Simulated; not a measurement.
## Geometry relaxation of ZrS$_{2}$ (part 2 of 3)

ZrS$_{2}$ (slab, 18 atoms in the cell); DFT PBEsol, scalar-relativistic, plane waves, PAW, no spin polarisation; cutoff 420 eV, 7×3×1 k-mesh, Gaussian smearing of 0.05 eV. The structure derives from an entry of the Crystallography Open Database. It belongs to a series of runs on one base structure; here: (0 1 2) slab, atoms relaxed.

Geometry of the input (Å; fractional positions):
```
3.6274  0.0000  0.0000
0.0000  8.6057  0.0000
0.0000  0.0000  26.4241
S  0.0000  0.5293  0.2838
Zr 0.5000  0.7335  0.2969
S  0.0000  0.9377  0.3100
S  0.5000  0.2628  0.3651
Zr 0.0000  0.4670  0.3781
S  0.5000  0.6712  0.3912
S  0.0000  0.9963  0.4463
Zr 0.5000  0.2005  0.4594
S  0.0000  0.4047  0.4724
S  0.5000  0.7297  0.5276
Zr 0.0000  0.9340  0.5406
S  0.5000  0.1382  0.5537
S  0.0000  0.4632  0.6088
Zr 0.5000  0.6675  0.6219
S  0.0000  0.8717  0.6349
S  0.5000  0.1967  0.6900
Zr 0.0000  0.4010  0.7031
S  0.5000  0.6052  0.7162
```

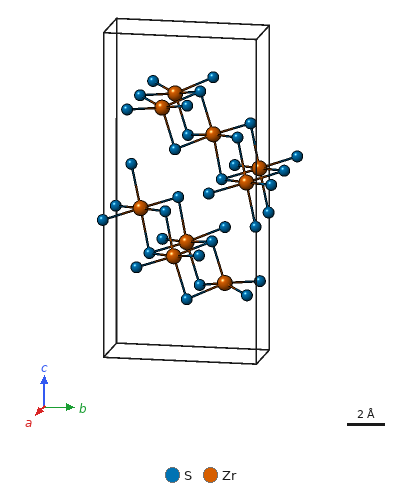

Figure 1. The geometry at step 6 of the log (ball-and-stick view of the cell of the calculation, with the vacuum cut short, seen slightly off an axis; bonded neighbours outside the cell are drawn too).

The program's output, continued
```
SCF iter   1: F=—  HF=-35417.165075 eV  |F-HF|=—  |Δ(HF+E_count)|=         —  Δρ=2.81e-3  dr2=5.41e-2  ethr=4.26e-4  p=0.000 e·Å  D=1.84e-6 V/Å  ΔV_dip=-0.00 eV  dr2_dipole=2.45e-9  V_vac-E_F(+/−)=5.59/5.59 eV  ⟨swp⟩=4.0  Hψ=1469  notcnv=0  defer=96
efield: sawtooth ramp at fractional position 0.9800 (handed on by an earlier solve), width 0.0400; the density the first Hamiltonian is built on has a dipole p = 0.000 e·Å; the dipole correction subtracts the counter field D = 1.84e-6 V/Å, which shifts the + side's vacuum level by -0.00 eV against the − side's; the planar-averaged density in the ramp window peaks in size at 6.3e-8 e/Å³
preconditioner: auto → Resta (q_TF=auto, 2.040 Å⁻¹)  ε∞=4.1  [insulator: Δε(μ)=1.107 eV  Ē_g=7.211 eV  σ=0.050 eV  W_gap=1.00  n_scr=118 (ndim 8)  ℏωp=12.7 eV  f_vac=0.480  D(μ)=0.00/eV (n_scr^D=0)  ε∞_Penn≈4.1  vacuum switching on, ρ_ref=3.8e-3 e/Å³]
SCF iter   2: F=—  HF=-35417.154716 eV  |F-HF|=—  |Δ(HF+E_count)|=   1.04e-2  Δρ=1.45e-3  dr2=1.19e-2  ethr=3.76e-5  p=-0.000 e·Å  D=-3.26e-6 V/Å  ΔV_dip=0.00 eV  dr2_dipole=9.18e-10  V_vac-E_F(+/−)=5.59/5.59 eV  ⟨swp⟩=2.4  Hψ=1104  notcnv=0  defer=96
SCF iter   3: F=—  HF=-35417.153260 eV  |F-HF|=—  |Δ(HF+E_count)|=   1.46e-3  Δρ=4.99e-4  dr2=4.14e-3  ethr=8.29e-6  p=0.000 e·Å  D=2.85e-6 V/Å  ΔV_dip=-0.00 eV  dr2_dipole=6.34e-9  V_vac-E_F(+/−)=5.59/5.59 eV  ⟨swp⟩=2.4  Hψ=1022  notcnv=0  defer=96
SCF iter   4: F=—  HF=-35417.152094 eV  |F-HF|=—  |Δ(HF+E_count)|=   1.17e-3  Δρ=1.13e-4  dr2=1.27e-4  ethr=2.87e-6  p=-0.000 e·Å  D=-3.29e-6 V/Å  ΔV_dip=0.00 eV  dr2_dipole=8.95e-10  V_vac-E_F(+/−)=5.60/5.60 eV  ⟨swp⟩=2.0  Hψ=928  notcnv=0  defer=96
SCF iter   5: F=—  HF=-35417.152108 eV  |F-HF|=—  |Δ(HF+E_count)|=   1.40e-5  Δρ=3.78e-5  dr2=2.20e-5  ethr=8.80e-8  p=-0.000 e·Å  D=-9.00e-8 V/Å  ΔV_dip=0.00 eV  dr2_dipole=7.85e-10  V_vac-E_F(+/−)=5.59/5.59 eV  ⟨swp⟩=2.4  Hψ=1013  notcnv=0  defer=96
SCF iter   6: F=-35417.152110 eV  HF=-35417.152111 eV  |F-HF|=1.62e-6  |Δ(HF+E_count)|=   3.33e-6  Δρ=1.52e-5  dr2=4.44e-6  ethr=8.24e-9  p=-0.000 e·Å  D=-2.86e-6 V/Å  ΔV_dip=0.00 eV  dr2_dipole=5.03e-10  V_vac-E_F(+/−)=5.60/5.60 eV  ⟨swp⟩=20.6  Hψ=7762  notcnv=0
SCF 5 converged in 6 iterations: F = -35417.152110 eV  dr2 = 4.44e-6
  Residual-converged pass: ⟨swp⟩=1.1  Hψ=753  notcnv=0  max |occ|·‖R‖ = 7.0e-9 eV (tolerance 1.0e-8 eV)  dr2=4.44e-6  dr2_onsite=2.65e-8  max |Δocc| = 3.7e-67
relax step   5: F+E_penalty+E_count = -35417.15210988 eV  Δ(F+E_penalty+E_count) = -2.525e-2 eV  max|allowed force component| = 1.069e-1 eV/Å  Δτ_max = 0.0684 Å  (6 SCF iters, dr2 threshold 1.19e-5 eV, accepted)
SCF iter   1: F=—  HF=-35417.156936 eV  |F-HF|=—  |Δ(HF+E_count)|=         —  Δρ=1.05e-3  dr2=6.89e-3  ethr=4.42e-5  p=-0.000 e·Å  D=-2.86e-6 V/Å  ΔV_dip=0.00 eV  dr2_dipole=5.01e-9  V_vac-E_F(+/−)=5.60/5.60 eV  ⟨swp⟩=3.0  Hψ=1367  notcnv=0  defer=97
efield: sawtooth ramp at fractional position 0.9800 (handed on by an earlier solve), width 0.0400; the density the first Hamiltonian is built on has a dipole p = -0.000 e·Å; the dipole correction subtracts the counter field D = -2.86e-6 V/Å, which shifts the + side's vacuum level by +0.00 eV against the − side's; the planar-averaged density in the ramp window peaks in size at 1.0e-7 e/Å³
preconditioner: auto → Resta (q_TF=auto, 2.040 Å⁻¹)  ε∞=4.1  [insulator: Δε(μ)=1.099 eV  Ē_g=7.212 eV  σ=0.050 eV  W_gap=1.00  n_scr=118 (ndim 8)  ℏωp=12.7 eV  f_vac=0.480  D(μ)=0.00/eV (n_scr^D=0)  ε∞_Penn≈4.1  vacuum switching on, ρ_ref=3.8e-3 e/Å³]
SCF iter   2: F=—  HF=-35417.155779 eV  |F-HF|=—  |Δ(HF+E_count)|=   1.16e-3  Δρ=5.30e-4  dr2=1.48e-3  ethr=4.79e-6  p=0.000 e·Å  D=3.50e-6 V/Å  ΔV_dip=-0.00 eV  dr2_dipole=8.17e-10  V_vac-E_F(+/−)=5.61/5.61 eV  ⟨swp⟩=2.2  Hψ=1088  notcnv=0  defer=97
SCF iter   3: F=—  HF=-35417.155003 eV  |F-HF|=—  |Δ(HF+E_count)|=   7.76e-4  Δρ=1.91e-4  dr2=6.02e-4  ethr=1.03e-6  p=-0.000 e·Å  D=-1.58e-6 V/Å  ΔV_dip=0.00 eV  dr2_dipole=4.05e-9  V_vac-E_F(+/−)=5.60/5.60 eV  ⟨swp⟩=2.0  Hψ=942  notcnv=0  defer=97
SCF iter   4: F=—  HF=-35417.154946 eV  |F-HF|=—  |Δ(HF+E_count)|=   5.69e-5  Δρ=3.90e-5  dr2=2.08e-5  ethr=4.18e-7  p=0.000 e·Å  D=3.30e-6 V/Å  ΔV_dip=-0.00 eV  dr2_dipole=5.61e-10  V_vac-E_F(+/−)=5.61/5.61 eV  ⟨swp⟩=2.0  Hψ=906  notcnv=0  defer=97
SCF iter   5: F=—  HF=-35417.154949 eV  |F-HF|=—  |Δ(HF+E_count)|=   2.76e-6  Δρ=1.59e-5  dr2=3.75e-6  ethr=1.44e-8  p=0.000 e·Å  D=8.65e-7 V/Å  ΔV_dip=-0.00 eV  dr2_dipole=4.08e-10  V_vac-E_F(+/−)=5.61/5.61 eV  ⟨swp⟩=2.4  Hψ=1015  notcnv=0  defer=97
SCF iter   6: F=-35417.154950 eV  HF=-35417.154950 eV  |F-HF|=2.11e-10  |Δ(HF+E_count)|=   4.76e-7  Δρ=5.73e-6  dr2=4.53e-7  ethr=1.31e-9  p=0.000 e·Å  D=2.80e-6 V/Å  ΔV_dip=-0.00 eV  dr2_dipole=2.11e-10  V_vac-E_F(+/−)=5.61/5.61 eV  ⟨swp⟩=18.8  Hψ=6769  notcnv=0
SCF 6 converged in 6 iterations: F = -35417.154950 eV  dr2 = 4.53e-7
relax step   6: F+E_penalty+E_count = -35417.15494956 eV  Δ(F+E_penalty+E_count) = -2.840e-3 eV  max|allowed force component| = 1.913e-2 eV/Å  Δτ_max = 0.0294 Å  (6 SCF iters, dr2 threshold 1.89e-6 eV, accepted)
iter 1 solved again at ethr=3.22e-10 eV; its pass at ethr=3.10e-3 eV (dr2=4.64e-7 eV) is discarded
SCF iter   1: F=—  HF=-35417.155053 eV  |F-HF|=—  |Δ(HF+E_count)|=         —  Δρ=5.77e-6  dr2=4.65e-7  ethr=3.22e-10  p=0.000 e·Å  D=2.80e-6 V/Å  ΔV_dip=-0.00 eV  dr2_dipole=2.07e-10  V_vac-E_F(+/−)=5.61/5.61 eV  ⟨swp⟩=1.0  Hψ=1728  notcnv=0
efield: sawtooth ramp at fractional position 0.9800 (handed on by an earlier solve), width 0.0400; the density the first Hamiltonian is built on has a dipole p = 0.000 e·Å; the dipole correction subtracts the counter field D = 2.80e-6 V/Å, which shifts the + side's vacuum level by -0.00 eV against the − side's; the planar-averaged density in the ramp window peaks in size at 8.4e-8 e/Å³
preconditioner: auto → Resta (q_TF=auto, 2.040 Å⁻¹)  ε∞=4.1  [insulator: Δε(μ)=1.098 eV  Ē_g=7.214 eV  σ=0.050 eV  W_gap=1.00  n_scr=118 (ndim 8)  ℏωp=12.7 eV  f_vac=0.480  D(μ)=0.00/eV (n_scr^D=0)  ε∞_Penn≈4.1  vacuum switching on, ρ_ref=3.8e-3 e/Å³]
SCF iter   2: F=—  HF=-35417.154950 eV  |F-HF|=—  |Δ(HF+E_count)|=   1.04e-4  Δρ=3.22e-6  dr2=1.18e-7  ethr=3.22e-10  p=0.000 e·Å  D=1.57e-6 V/Å  ΔV_dip=-0.00 eV  dr2_dipole=6.29e-11  V_vac-E_F(+/−)=5.61/5.61 eV  ⟨swp⟩=2.0  Hψ=969  notcnv=0
SCF iter   3: F=-35417.154950 eV  HF=-35417.154950 eV  |F-HF|=3.35e-8  |Δ(HF+E_count)|=   6.82e-8  Δρ=1.78e-6  dr2=4.50e-8  ethr=6.94e-11  p=0.000 e·Å  D=2.35e-6 V/Å  ΔV_dip=-0.00 eV  dr2_dipole=3.71e-11  V_vac-E_F(+/−)=5.61/5.61 eV  ⟨swp⟩=9.0  Hψ=4818  notcnv=0
SCF 7 converged in 3 iterations: F = -35417.154950 eV  dr2 = 4.50e-8
relax step   7: F+E_penalty+E_count = -35417.15494975 eV  Δ(F+E_penalty+E_count) = -1.915e-7 eV  max|allowed force component| = 1.927e-2 eV/Å  Δτ_max = 0.0000 Å  (3 SCF iters, accepted)
```

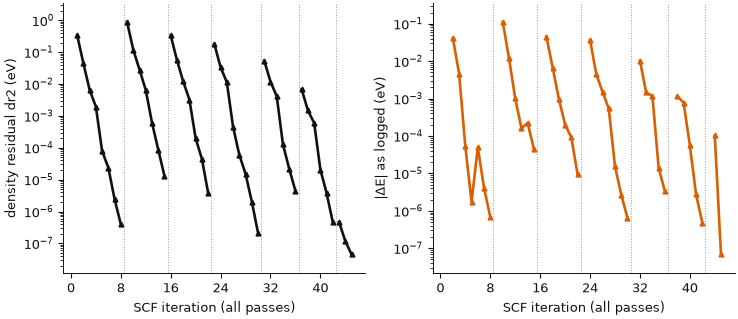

Figure 2. Convergence of the self-consistent field: density residual dr2 and size of the energy change against the SCF iteration. The dotted lines part the SCF passes of the relaxation: geometry steps, rejected trials and re-solves on a re-selected basis. The 7 passes take 3 to 8 iterations each, 45 in all.

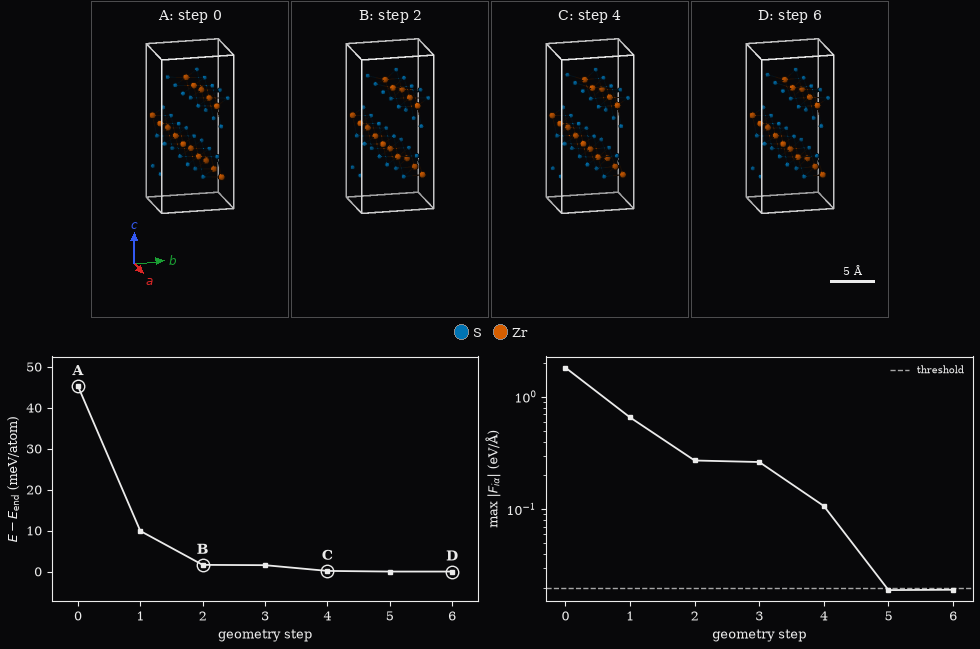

Figure 3. Frames of the relaxation (ball-and-stick view of the 2 × 1 repeat of the cell, with the vacuum cut short (origin shifted), seen slightly off an axis) above the curves, on which the letters mark them (the first geometry is step 0 here and step 1 in the log).

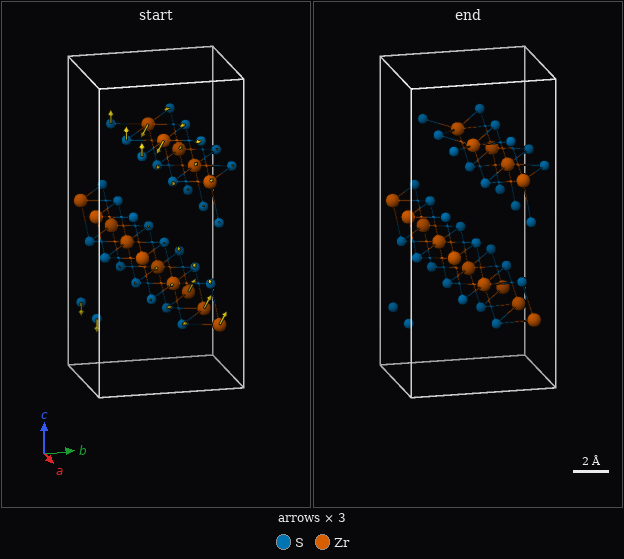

Figure 4. Before (left) and after (right) the relaxation, at one scale (ball-and-stick view of the 2 × 1 repeat of the cell, with the vacuum cut short (origin shifted), seen slightly off an axis). The yellow arrows give the displacements, magnified 3 times. After 6 geometry steps the energy has fallen by 45.3 meV per atom. The largest force component goes from 1.8 to 0.019 eV/Å. The largest moves, 0.31 Å, are those of Zr2 and Zr17. Largest moves by element: Zr 0.31 Å, S 0.30 Å. The lattice vectors keep their values. Among the contacts that change: S13–Zr17 2.549 → 2.434 Å, S16–Zr17 2.549 → 2.435 Å, S1–Zr2 2.549 → 2.609 Å, S13–Zr14 2.549 → 2.604 Å. Among the angles that change: S1–Zr2–S3 180.0° → 161.3°, S3–Zr2–S6 90.7° → 106.5°, S1–Zr5–S9 180.0° → 173.6°. (Atoms are counted from 1 in the order of the input.)

```
WARN: The output density's exchange-correlation potential varies sharply where the density is thin. Do not read a vacuum level from v_tot or v_xc, or from such a field of the output density. On a cell that repeats whose density bears no net charge and no dipole along the vacuum's axis use v_es (v_loc + v_h of the components); under efield.dipole_correction with no amplitude use v_es + v_field, which holds any external_charges[].barrier, or the levels of the report's work_function block, which leave it out; under a non-zero efield.amplitude the vacuum is tilted and has no level; on a cell that repeats and bears such a dipole with no correction it is tilted too, and efield.dipole_correction with no amplitude gives each side of its ramp a level where efield: is served; in a cell that repeats whose density bears a net charge (total_charge, or a fill off its count) it is curved and has none; of a slab under crystal.periodic whose density bears no net charge use v_es, which has a level on each side, short of where the two are joined; of another it falls or rises all the way out and has none; of a slab beside external_charges read slab_vacuum_level instead, which it has where they leave it neutral. The grid or the basis barely resolves most such structure, and the values can differ between equally converged runs; as a rule a tighter scf.convergence.dr2_threshold does not remove it. Where the density itself ripples (under the LDA too) a higher basis.ecutwfc lessens it. The files hold the spikes' plane waves up to the density's cutoff. Files: v_tot_of_output_density and the like, and their columns of v_z.tsv (output.write_potential); v_xc_of_output_density and the like, and their columns of v_comp_z.tsv (output.write_potential_components). Measured: with its Gaussian average of σ = 0.25 Å subtracted twice, the exchange-correlation potential is over 0.1 eV at 534 of the grid points where the equally averaged density (valence and model cores) is under 1e-3 e/Å³, and 0.430 eV at the most among them, at an averaged density of 9.5e-4 e/Å³. The input density's (outcome.potential() and, of a run that writes arrays, v_tot and v_xc) is over 0.1 eV, so measured, at 533 points of its own thin density, 0.433 eV at the most. See output.write_potential in the manual, Limitations
SCF converged after 3 iterations
Free energy (F): -35417.154950 eV
Harris-Foulkes:  -35417.154950 eV  (|F-HF|=3.35e-8)
Internal energy: -35417.154950 eV  (E = F + TS)
E sigma→0 (E₀):  -35417.154950 eV
Fermi energy:    0.761248 eV
Dipole field:    D = -0.000002 V/Å  (p = -0.000008 e·Å, saw-weighted, corrected)
Work function:   Φ+ = 5.6060 eV   Φ− = 5.6060 eV
Levels:          The Fermi level and band energies are counted from a zero that moves with the ramp; work functions are not
--- Per-component energies (eV) ---
  E_band       = -1927.829850
  E_kinetic    = 3278.651161
  E_local      = -79368.105113  (includes V_loc(G=0)·N_el)
  E_nonlocal   = 821.895547
  E_hartree    = 38038.494666
  E_xc         = -2118.781097
  E_vxc        = -2193.085069  (∫ρ·V_xc dr)
  E_paw        = -24406.929945  (= ΣΔE_a)
  E_vpaw       = -544.145568  (= ΣTr[D̂ρ^β])
  E_aug_tail   = 0.000152  (compensation charges beyond the density's cutoff)
  E_efield     = 0.000000  (sawtooth field / dipole correction)
  E_vefield    = 0.000000  (∫n·V_field dr)
  E_ewald      = 28335.881965
  E_core_change = 1.737714  (= ΣΔE_core)
  E_smearing   = -0.000000  (= −TS)
  E_closure    = 0.000000  (closes the sum)
  Σ components = -35417.154950   (vs F -35417.154950, Δ=0.00e0)
--- Forces (eV/Å), atoms counted from 1 ---
  atom   1  S      0.00000000     0.00646573    -0.00007682
  atom   2  Zr     0.00000000    -0.01554096    -0.00382989
  atom   3  S      0.00000000     0.00238642    -0.00032148
  atom   4  S      0.00000000    -0.00860878    -0.00187904
  atom   5  Zr     0.00000000     0.00652147    -0.01724752
  atom   6  S      0.00000000     0.00277647     0.00738704
  atom   7  S      0.00000000     0.00219852    -0.00716781
  atom   8  Zr     0.00000000     0.00934198    -0.01926783
  atom   9  S      0.00000000     0.00775503     0.01769246
  atom  10  S      0.00000000    -0.00777458    -0.01763059
  atom  11  Zr     0.00000000    -0.00931025     0.01916503
  atom  12  S      0.00000000    -0.00221311     0.00721011
  atom  13  S      0.00000000    -0.00278183    -0.00737067
  atom  14  Zr     0.00000000    -0.00648656     0.01717063
  atom  15  S      0.00000000     0.00858313     0.00193550
  atom  16  S      0.00000000    -0.00238576     0.00032498
  atom  17  Zr     0.00000000     0.01556092     0.00381955
  atom  18  S      0.00000000    -0.00648546     0.00009418
  max |Σ_I F_I| component: 7.85e-6 eV/Å
--- Band table (eV; the first three rows and the last of 8) ---
  k-point 0: bands = ["-48.4023", "-48.3948", "-48.3878", "-48.3833", "-48.0425", "-48.0425", "-26.6314", "-26.5587", "-26.5170", "-26.5032", "-26.4753", "-26.4672", "-26.4576", "-26.4152", "-26.4035", "-26.3888", "-26.3825", "-26.3598", "-26.2303", "-26.2299", "-26.1193", "-26.1190", "-25.9922", "-25.9921", "-12.2994", "-11.9755", "-11.5748", "-11.3568", "-11.2444", "-11.2228", "-11.2007", "-11.1534", "-10.9848", "-10.9838", "-10.3225", "-10.3219", "-3.9610", "-3.9538", "-3.5266", "-3.4824", "-3.1151", "-3.0464", "-2.7720", "-2.7445", "-2.5353", "-2.4647", "-2.3850", "-2.3150", "-2.2825", "-2.2109", "-2.1524", "-2.0690", "-1.8605", "-1.7890", "-1.7469", "-1.7404", "-1.4988", "-1.2934", "-1.1775", "-0.8511", "-0.8173", "-0.7571", "-0.7563", "-0.4796", "-0.3668", "-0.3233", "-0.0810", "-0.0748", "-0.0716", "-0.0327", "0.1508", "0.2122", "1.4176", "1.5262", "1.7413", "1.9007", "2.0709", "2.4467", "2.4726", "2.4920", "2.8100", "2.9834", "3.0841", "3.4809", "3.5014", "3.8079", "3.9560", "3.9699", "3.9848", "4.1214"]
  k-point 1: bands = ["-48.4023", "-48.3948", "-48.3878", "-48.3833", "-48.0425", "-48.0425", "-26.6314", "-26.5587", "-26.5172", "-26.5031", "-26.4752", "-26.4672", "-26.4576", "-26.4152", "-26.4035", "-26.3888", "-26.3825", "-26.3598", "-26.2303", "-26.2299", "-26.1193", "-26.1190", "-25.9922", "-25.9921", "-12.1946", "-11.9757", "-11.7158", "-11.4558", "-11.2871", "-11.2783", "-11.1911", "-11.0759", "-10.9684", "-10.8740", "-10.3085", "-10.3050", "-4.0740", "-3.7326", "-3.6275", "-3.2384", "-3.1223", "-2.9207", "-2.8722", "-2.7623", "-2.6956", "-2.4896", "-2.4514", "-2.3541", "-2.2676", "-2.2410", "-2.2276", "-2.1742", "-2.0572", "-1.9575", "-1.7748", "-1.7663", "-1.3359", "-1.3074", "-1.0405", "-0.7627", "-0.6784", "-0.6581", "-0.5101", "-0.4963", "-0.3718", "-0.2826", "-0.1021", "-0.0694", "-0.0426", "-0.0237", "0.0564", "0.2109", "1.3102", "1.4952", "1.7530", "1.8850", "2.0574", "2.4079", "2.4665", "2.5054", "2.9512", "2.9731", "3.0805", "3.3813", "3.4600", "3.7208", "3.9177", "3.9532", "4.0160", "4.1120"]
```

The PBEsol relaxation behind this (18 atoms in its input) needed 3.5 min on 2 threads of Intel Xeon Platinum 8488C (Sapphire Rapids), with a peak memory of 1.4 GiB. Launch command: `dft run input.yaml --threads 2 --pin off --max-ram 5120MiB --backend cpu --events-out ev --progress --plain --runs-dir out`. The host was shared with other jobs. The program was a development build.
